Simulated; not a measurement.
Ta: geometry relaxation (part 3 of 3)

The same run, continued: Ta (slab, 27 atoms in the cell); DFT PBE+D3(BJ), scalar-relativistic, plane waves, PAW, no spin polarisation; cutoff 420 eV, 3×3×1 k-mesh, Gaussian smearing of 0.1 eV. The structure derives from an entry of the Crystallography Open Database. The input holds or restrains some coordinates. It belongs to a series of runs on one base structure; here: clean slab, lower planes held.

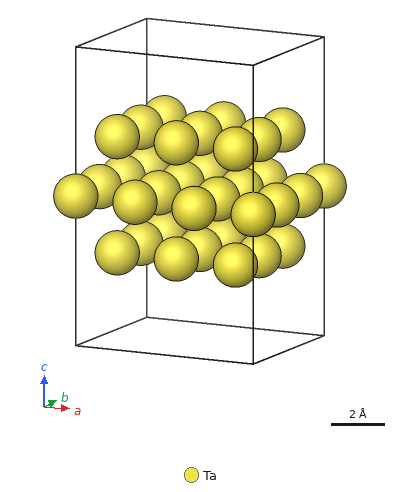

Figure 1. The geometry at step 2 of the log (spheres-only view of the cell of the calculation, with the vacuum cut short, seen slightly off an axis).

**Output, continued**
```
  k-point 3: bands = ["-63.9953", "-63.9873", "-63.9685", "-63.9685", "-63.9650", "-63.9650", "-63.9626", "-63.9556", "-63.9377", "-63.9377", "-63.9350", "-63.9350", "-63.9215", "-63.9215", "-63.9189", "-63.9189", "-63.9010", "-63.8957", "-63.6736", "-63.6566", "-63.6566", "-63.6427", "-63.6276", "-63.6276", "-63.6119", "-63.6119", "-63.5840", "-31.0124", "-30.9835", "-30.9835", "-30.9534", "-30.9406", "-30.9406", "-30.9353", "-30.8940", "-30.8940", "-30.8668", "-30.8668", "-30.8644", "-30.8568",
      "-30.8568", "-30.8369", "-30.8369", "-30.8267", "-30.8267", "-30.7506", "-30.7506", "-30.6788", "-30.6684", "-30.6402", "-30.6387", "-30.6023", "-30.5968", "-30.5968", "-30.5632", "-30.5632", "-30.5479", "-30.5289", "-30.5289", "-30.4814", "-30.4814", "-30.4721", "-30.4465", "-30.4465", "-30.4312", "-30.4312", "-30.3939", "-30.3874", "-30.3791", "-30.3514", "-30.3514", "-30.3287", "-30.3287", "-30.3141", "-30.2587", "-30.2196", "-30.2196", "-30.1851", "-30.1677", "-30.1647",
      "-30.1647", "-30.1429", "-30.1429", "-30.1399", "-30.1239", "-30.1239", "-30.0814", "-30.0814", "-30.0774", "-30.0554", "-30.0092", "-30.0092", "-29.9841", "-29.9841", "-29.9512", "-29.9502", "-29.9502", "-29.9472", "-29.9421", "-29.9380", "-29.9380", "-29.9311", "-29.8684", "-29.8684", "-29.8503", "-29.8397", "-29.8397", "-29.8175", "-3.4186", "-2.0520", "-1.7955", "-1.7955", "-1.7305", "-0.7172", "-0.5504", "-0.5149", "-0.5149", "-0.4443", "-0.3445", "-0.3445",
      "-0.1956", "-0.1956", "-0.1748", "-0.0193", "0.3557", "0.3557", "0.3744", "0.4263", "0.4442", "0.4442", "0.8094", "0.8094", "0.8828", "0.8828", "1.4679", "1.4679", "1.6270", "1.6270", "1.7239", "1.7649", "1.7649", "1.8941", "1.8941", "1.9103", "1.9103", "2.0678", "2.0678", "2.1922", "2.3030", "2.3030", "2.3481", "2.3481", "2.3703", "2.3703", "2.3883", "2.4036", "2.4282", "2.4899", "2.4899", "2.5295",
      "2.5295", "2.6245", "2.6245", "3.0374", "3.1123", "3.1123", "3.1176", "3.1176", "3.1323", "3.1768", "3.2364", "3.2364", "3.2814", "3.2814", "3.4003", "3.4545", "3.4545", "3.4815", "3.5986", "3.6219", "3.6219", "3.6394", "3.6394", "3.7369", "3.9226", "3.9233", "4.1656", "4.3327", "4.3563", "4.4010", "4.5033", "4.5033", "4.7171", "4.9200", "4.9531", "4.9531", "5.1567", "5.3196", "5.3196", "5.4196",
      "5.4196", "5.4352", "5.5158", "5.5203", "5.5245", "5.5266", "5.5266", "5.6045", "5.7672", "6.1394", "6.1394"]
--- Relaxed structure (3 steps of the walk, 2 accepted, 0 SCFs on fresh bases) ---
  F+E_penalty+E_count = -268161.89205210 eV   max|allowed force component| = 2.181e-2 eV/Å
  atoms:
    - { symbol: Ta, position: [0.16666666666666669, 0.1666666666666667, 0.3874914623999999] }
    - { symbol: Ta, position: [0.16666666666666669, 0.5, 0.3874914623999999] }
    - { symbol: Ta, position: [0.1666666666666667, 0.8333333333333334, 0.3874914623999999] }
    - { symbol: Ta, position: [0.5, 0.1666666666666667, 0.3874914623999999] }
    - { symbol: Ta, position: [0.5, 0.5, 0.3874914623999999] }
    - { symbol: Ta, position: [0.5, 0.8333333333333334, 0.3874914623999999] }
    - { symbol: Ta, position: [0.8333333333333334, 0.16666666666666669, 0.3874914623999999] }
    - { symbol: Ta, position: [0.8333333333333333, 0.5, 0.3874914623999999] }
    - { symbol: Ta, position: [0.8333333333333333, 0.8333333333333334, 0.3874914623999999] }
    - { symbol: Ta, position: [0.33333333333333337, 0.3333333333333334, 0.49783054475193345] }
    - { symbol: Ta, position: [0.33333333333333337, 0.6666666666666667, 0.49783054475193345] }
    - { symbol: Ta, position: [0.33333333333333337, -2.524354896707238e-29, 0.49783054475193345] }
    - { symbol: Ta, position: [0.6666666666666667, 0.3333333333333334, 0.49783054475193345] }
    - { symbol: Ta, position: [0.6666666666666666, 0.6666666666666667, 0.49783054475193345] }
    - { symbol: Ta, position: [0.6666666666666666, 0.0, 0.49783054475193345] }
    - { symbol: Ta, position: [1.3877787807814457e-17, 0.3333333333333334, 0.49783054475193345] }
    - { symbol: Ta, position: [2.7755575615628914e-17, 0.6666666666666667, 0.49783054475193345] }
    - { symbol: Ta, position: [2.1171324462930865e-35, -1.1701639137356383e-34, 0.49783054475193345] }
    - { symbol: Ta, position: [0.5, 0.5, 0.6079486870420422] }
    - { symbol: Ta, position: [0.5, 0.8333333333333334, 0.6079486870420422] }
    - { symbol: Ta, position: [0.5, 0.1666666666666667, 0.6079486870420422] }
    - { symbol: Ta, position: [0.8333333333333333, 0.5, 0.6079486870420422] }
    - { symbol: Ta, position: [0.8333333333333333, 0.8333333333333334, 0.6079486870420422] }
    - { symbol: Ta, position: [0.8333333333333334, 0.16666666666666669, 0.6079486870420422] }
    - { symbol: Ta, position: [0.16666666666666669, 0.5, 0.6079486870420422] }
    - { symbol: Ta, position: [0.1666666666666667, 0.8333333333333334, 0.6079486870420422] }
    - { symbol: Ta, position: [0.16666666666666669, 0.1666666666666667, 0.6079486870420422] }
```

**Trajectory as extended XYZ (Å, eV, eV/Å), 3 frames, from step=1 to step=3**
```
27
Lattice="8.5345 0.0000 0.0000 -2.8448 8.0464 0.0000 0.0000 0.0000 20.6456" Properties=species:S:1:pos:R:3:forces:R:3 step=1 energy=-268161.76980
Ta    0.9483    1.3411    8.0000    0.0000   0.0000   0.2885
Ta    0.0000    4.0232    8.0000    0.0000   0.0000   0.2885
Ta   -0.9483    6.7054    8.0000    0.0000   0.0000   0.2885
Ta    3.7931    1.3411    8.0000    0.0000   0.0000   0.2885
Ta    2.8448    4.0232    8.0000    0.0000   0.0000   0.2885
Ta    1.8966    6.7054    8.0000    0.0000   0.0000   0.2885
Ta    6.6380    1.3411    8.0000    0.0000   0.0000   0.2885
Ta    5.6897    4.0232    8.0000    0.0000   0.0000   0.2885
Ta    4.7414    6.7054    8.0000    0.0000   0.0000   0.2885
Ta    1.8966    2.6821   10.3228    0.0000   0.0000   0.0000
Ta    0.9483    5.3643   10.3228    0.0000   0.0000   0.0000
Ta    2.8448    0.0000   10.3228    0.0000   0.0000   0.0000
Ta    4.7414    2.6821   10.3228    0.0000   0.0000   0.0000
Ta    3.7931    5.3643   10.3228    0.0000   0.0000   0.0000
Ta    5.6897    0.0000   10.3228    0.0000   0.0000   0.0000
Ta   -0.9483    2.6821   10.3228    0.0000   0.0000   0.0000
Ta   -1.8966    5.3643   10.3228    0.0000   0.0000   0.0000
Ta    0.0000    0.0000   10.3228    0.0000   0.0000   0.0000
Ta    2.8448    4.0232   12.6456    0.0000   0.0000  -0.2885
Ta    1.8966    6.7054   12.6456    0.0000   0.0000  -0.2885
Ta    3.7931    1.3411   12.6456    0.0000   0.0000  -0.2885
Ta    5.6897    4.0232   12.6456    0.0000   0.0000  -0.2885
Ta    4.7414    6.7054   12.6456    0.0000   0.0000  -0.2885
Ta    6.6380    1.3411   12.6456    0.0000   0.0000  -0.2885
Ta    0.0000    4.0232   12.6456    0.0000   0.0000  -0.2885
Ta   -0.9483    6.7054   12.6456    0.0000   0.0000  -0.2885
Ta    0.9483    1.3411   12.6456    0.0000   0.0000  -0.2885
27
Lattice="8.5345 0.0000 0.0000 -2.8448 8.0464 0.0000 0.0000 0.0000 20.6456" Properties=species:S:1:pos:R:3:forces:R:3 step=2 energy=-268161.72068 accepted=F
Ta    0.9483    1.3411    8.0000    0.0000   0.0000  -0.3166
Ta    0.0000    4.0232    8.0000    0.0000   0.0000  -0.3166
Ta   -0.9483    6.7054    8.0000    0.0000   0.0000  -0.3166
Ta    3.7931    1.3411    8.0000    0.0000   0.0000  -0.3166
Ta    2.8448    4.0232    8.0000    0.0000   0.0000  -0.3166
Ta    1.8966    6.7054    8.0000    0.0000   0.0000  -0.3166
Ta    6.6380    1.3411    8.0000    0.0000   0.0000  -0.3166
Ta    5.6897    4.0232    8.0000    0.0000   0.0000  -0.3166
Ta    4.7414    6.7054    8.0000    0.0000   0.0000  -0.3166
Ta    1.8966    2.6821   10.2376    0.0000   0.0000  -0.1276
Ta    0.9483    5.3643   10.2376    0.0000   0.0000  -0.1276
Ta    2.8448    0.0000   10.2376    0.0000   0.0000  -0.1276
Ta    4.7414    2.6821   10.2376    0.0000   0.0000  -0.1276
Ta    3.7931    5.3643   10.2376    0.0000   0.0000  -0.1276
Ta    5.6897    0.0000   10.2376    0.0000   0.0000  -0.1276
Ta   -0.9483    2.6821   10.2376    0.0000   0.0000  -0.1276
Ta   -1.8966    5.3643   10.2376    0.0000   0.0000  -0.1276
Ta    0.0000    0.0000   10.2376    0.0000   0.0000  -0.1276
Ta    2.8448    4.0232   12.4509    0.0000   0.0000   0.4441
Ta    1.8966    6.7054   12.4509    0.0000   0.0000   0.4441
Ta    3.7931    1.3411   12.4509    0.0000   0.0000   0.4441
Ta    5.6897    4.0232   12.4509    0.0000   0.0000   0.4441
Ta    4.7414    6.7054   12.4509    0.0000   0.0000   0.4441
Ta    6.6380    1.3411   12.4509    0.0000   0.0000   0.4441
Ta    0.0000    4.0232   12.4509    0.0000   0.0000   0.4441
Ta   -0.9483    6.7054   12.4509    0.0000   0.0000   0.4441
Ta    0.9483    1.3411   12.4509    0.0000   0.0000   0.4441
27
Lattice="8.5345 0.0000 0.0000 -2.8448 8.0464 0.0000 0.0000 0.0000 20.6456" Properties=species:S:1:pos:R:3:forces:R:3 step=3 energy=-268161.89205
Ta    0.9483    1.3411    8.0000    0.0000   0.0000   0.0119
Ta    0.0000    4.0232    8.0000    0.0000   0.0000   0.0119
Ta   -0.9483    6.7054    8.0000    0.0000   0.0000   0.0119
Ta    3.7931    1.3411    8.0000    0.0000   0.0000   0.0119
Ta    2.8448    4.0232    8.0000    0.0000   0.0000   0.0119
Ta    1.8966    6.7054    8.0000    0.0000   0.0000   0.0119
Ta    6.6380    1.3411    8.0000    0.0000   0.0000   0.0119
Ta    5.6897    4.0232    8.0000    0.0000   0.0000   0.0119
Ta    4.7414    6.7054    8.0000    0.0000   0.0000   0.0119
Ta    1.8966    2.6821   10.2780    0.0000   0.0000  -0.0218
Ta    0.9483    5.3643   10.2780    0.0000   0.0000  -0.0218
Ta    2.8448    0.0000   10.2780    0.0000   0.0000  -0.0218
Ta    4.7414    2.6821   10.2780    0.0000   0.0000  -0.0218
Ta    3.7931    5.3643   10.2780    0.0000   0.0000  -0.0218
Ta    5.6897    0.0000   10.2780    0.0000   0.0000  -0.0218
Ta   -0.9483    2.6821   10.2780    0.0000   0.0000  -0.0218
Ta   -1.8966    5.3643   10.2780    0.0000   0.0000  -0.0218
Ta    0.0000    0.0000   10.2780    0.0000   0.0000  -0.0218
Ta    2.8448    4.0232   12.5515    0.0000   0.0000   0.0099
Ta    1.8966    6.7054   12.5515    0.0000   0.0000   0.0099
Ta    3.7931    1.3411   12.5515    0.0000   0.0000   0.0099
Ta    5.6897    4.0232   12.5515    0.0000   0.0000   0.0099
Ta    4.7414    6.7054   12.5515    0.0000   0.0000   0.0099
Ta    6.6380    1.3411   12.5515    0.0000   0.0000   0.0099
Ta    0.0000    4.0232   12.5515    0.0000   0.0000   0.0099
Ta   -0.9483    6.7054   12.5515    0.0000   0.0000   0.0099
Ta    0.9483    1.3411   12.5515    0.0000   0.0000   0.0099
```

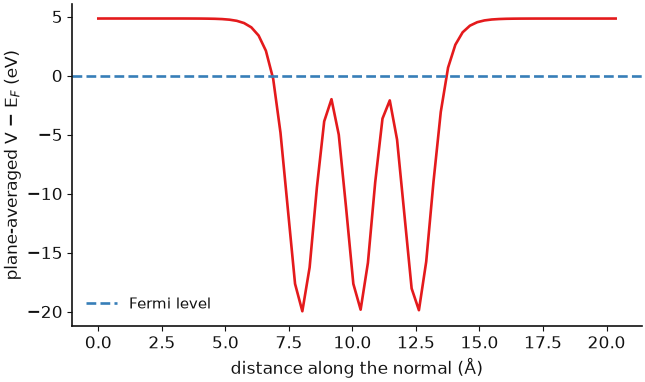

Figure 2. Plane average of the electrostatic potential energy of an electron across the cell, from the Fermi level. The vacuum level lies 4.83 eV above the Fermi level.

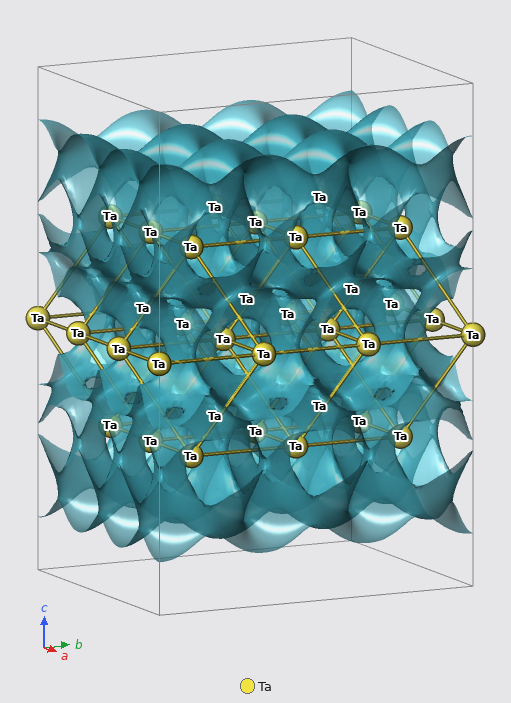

Figure 3. Isosurface of the electron localisation function at 0.4 (cyan), seen slightly off an axis. Core shells and regions of very low density are left out. Sticks mark near contacts. Profiles from the grid: Ta–Ta (2.80 Å): the ELF is about 0.30 at the midpoint (no shared electron pair). Ta–Ta (2.84 Å): the ELF is about 0.30 at the midpoint (no localised pair between them). The fields are those of the smooth PAW valence density.

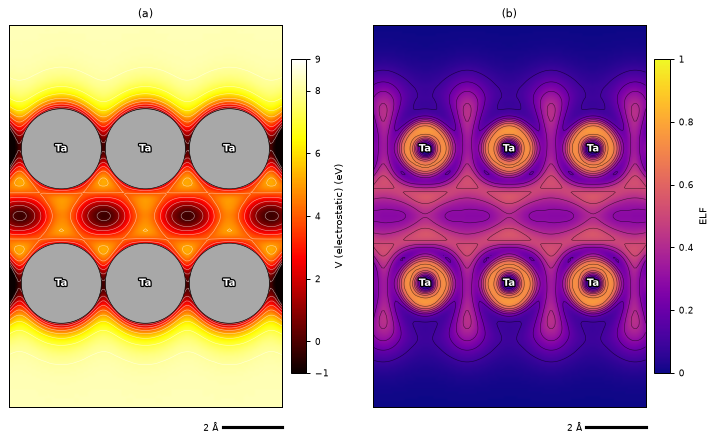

Figure 4. (a) electrostatic potential energy of an electron; (b) electron localisation function on the (100) plane of the calculation cell, a cut from vacuum to vacuum. Grey discs, where drawn, cover atomic cores. The strong features right at Ta lie inside the PAW spheres (semicore, d or f shells) and say nothing about bonding.

**Key numbers**

```tsv
quantity	value
outcome	converged under the restraints of the input
electrons treated	351
free energy	−268161.8921 eV
work function, top face	4.83 eV
work function, bottom face	4.84 eV
Fermi energy	3.438 eV
gap on the k-point mesh	none (metallic)
final volume	1417.79 Å³
work function (upper face)	4.83 eV
largest force (length of the vector) at the end, held atoms and coordinates included	0.022 eV/Å
wall time	33 s (CPU time 4.2 min)
peak memory	4.7 GiB
```

**Notes**

The program warns: the exchange-correlation potential is rough where the density is thin. Spin–orbit coupling is left out, which matters for Ta.
